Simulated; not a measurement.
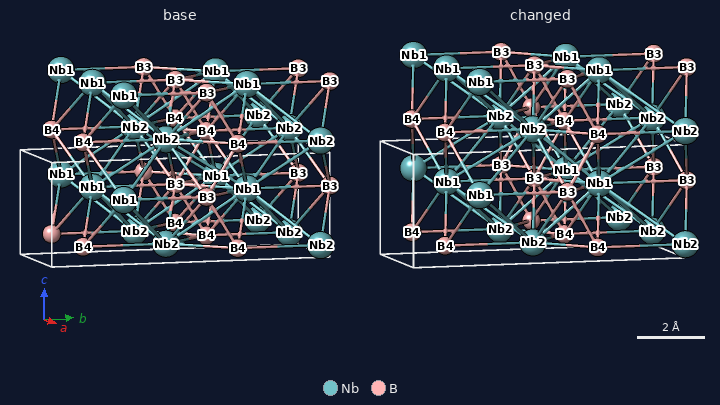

Left: a symmetric starting cell of NbB. Right: the same structure after one change, at the same scale. A ball-and-stick model of the conventional cell (2 times the calculation's cell), repeated 2 × 1 × 2 with one cell outlined, seen slightly off an axis. Lengths and directions refer to the drawn axes.

All numbers below come from DFT PBE, scalar-relativistic, plane waves, PAW. (plane-wave cutoff 420 eV; k-point mesh 14 × 14 × 14; occupations gaussian; smearing width 0.1 eV; no spin polarisation)

### What distinguishes the right structure from the left one?

The cell is strained by +8.3 % along c, +5.3 % along a, −2.2 % along b (volume +11.6 %) and the Nb atoms are displaced by 0.21 Å relative to the cell: Nb1 0.21 Å along −b. No relaxation follows. The starting cell wasn't computed here and needn't be at equilibrium, so pressure and forces aren't due to the change alone.

### And its effect?

The pressure is −8.3 GPa (not all of it need come from the change, since the unchanged cell can be under pressure at this level too). The principal stresses (compression positive) are 13.4 GPa along b, −10.6 GPa along a, −27.6 GPa along c. The largest forces, 4.3 eV/Å, act on Nb1 and Nb2; on Nb1 it points along +b. The forces point straight back along the displacements (cosine −0.97). Among the bonded contacts that change: Nb–Nb 2.919 → 3.279 Å, Nb–Nb 2.999 → 2.694 Å, B–Nb 2.600 → 2.756 Å, B–Nb 2.416 → 2.302 to 2.506 Å. The space group stays Cmcm (No. 63).

Time and hardware: the PBE single point behind this (4 atoms in its input) took 49 s of wall time on one thread (processor not recorded). Launch command: `dft run input.yaml --threads 1 --pin off --max-ram 1331MiB --backend cpu --events-out ev --progress --plain --runs-dir out`. The program was a development build.
